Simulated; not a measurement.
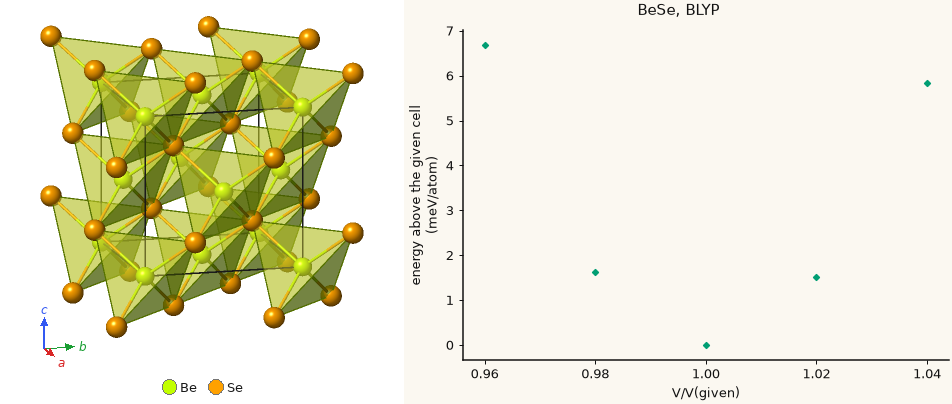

The picture above shows the energy above the given cell against V/V(given) for BeSe, space group F-43m (No. 216). The conventional cell is drawn beside the plot.

Cell as given: a = 3.707 Å, b = 3.707 Å, c = 3.707 Å, α = 60.00°, β = 60.00°, γ = 60.00°; 2 atoms.

Calculation: plane-wave density functional theory, PAW datasets, Gaussian smearing 0.05 eV: equation of state, the given zero-pressure cell scaled in volume with shape and atoms relaxed (as far as symmetry leaves them free). Level: BLYP, no spin polarisation. The state reached is without moments.

- exact exchange fraction: 0
- fraction rule: fixed
- exchange screening: 0 1/Å
- wave cutoff: 420 eV
- k mesh: 8×8×8

V(given) is 18.00 Å³/atom.

### Where is the energy above the given cell lowest, and are there other minima?

The lowest computed point is at V/V(given) 1.00 (0.00 meV/atom), and no other minimum shows.

### What does the calculation give for the bulk modulus?

69.3 GPa.

The computed values:

```
V/V(given)  energy above the given cell (meV/atom)
      0.96                                    6.68
      0.98                                    1.62
      1.00                                    0.00
      1.02                                    1.51
      1.04                                    5.84
```

Cost: 5 of the runs behind this (BLYP single point; inputs of 2 atoms) took 0.52 to 0.72 s of wall time each (median 0.64 s), on 4 threads of Arm Neoverse V2. Launch command: `dft run input.yaml --threads 4 --pin off --max-ram 8192MiB --backend cpu --events-out ev --progress --plain --runs-dir out`. The hosts were shared, so the times are rough. The program was a development build.
